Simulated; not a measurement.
Start from this file.

```
Ag Pt
1.0
     2.79535    0.00000    0.00000
    -1.39767    2.42084    0.00000
     0.00000    0.00000   14.23949
Ag Pt
3 3
Direct
  0.00000 0.00000 0.00000
  0.66667 0.33333 0.33333
  0.33333 0.66667 0.66667
  0.33333 0.66667 0.16667
  0.00000 0.00000 0.50000
  0.66667 0.33333 0.83333
```

### Summarise the structure in words.

Chemical formula AgPt. It is rhombohedral (trigonal R), space group R-3m (No. 166). Cell content: 3 Ag, 3 Pt, that is 3 formula units. Ag is linked to six Ag and six Pt in a cuboctahedral arrangement (2.80 Å to Ag, 2.87 Å to Pt). Each Pt atom is coordinated by six Ag and six Pt in a cuboctahedral arrangement (2.87 Å to Ag, 2.80 Å to Pt). The bonds build a three-dimensional framework.

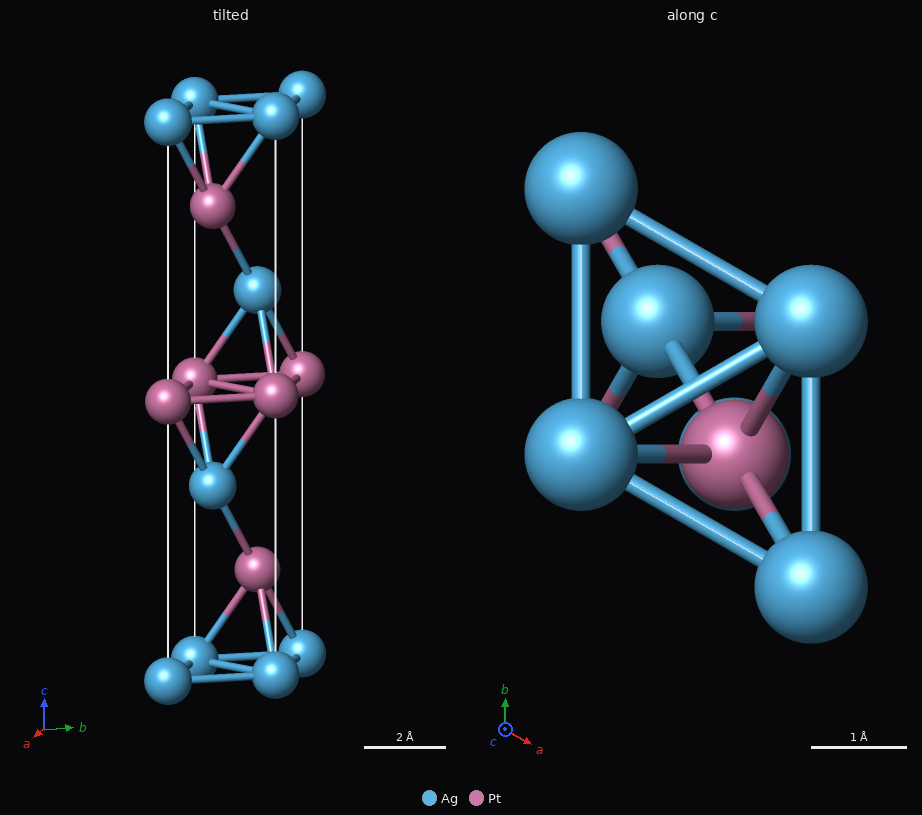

Structure drawing (ball-and-stick), viewed slightly off an axis and along the c axis. The edges of the conventional unit cell are marked. Colours: silver blue, platinum pink.

Origin of the cell: a structure listed in the Materials Project. Earlier steps of the study may have refined or changed the cell and positions. The program was used for an electronic-structure calculation on it.

Timing: a run of the PBE single point behind this (2 atoms in its input) took 1.4 s (wall time) on one thread of Intel Xeon Platinum 8259CL (Skylake/Cascade Lake), with a peak memory of 0.37 GiB. Command: `dft run input.yaml --threads 1 --pin off --max-ram 2560MiB --backend cpu --events-out ev --progress --plain --runs-dir out`. The host was shared, and the program was a development build.
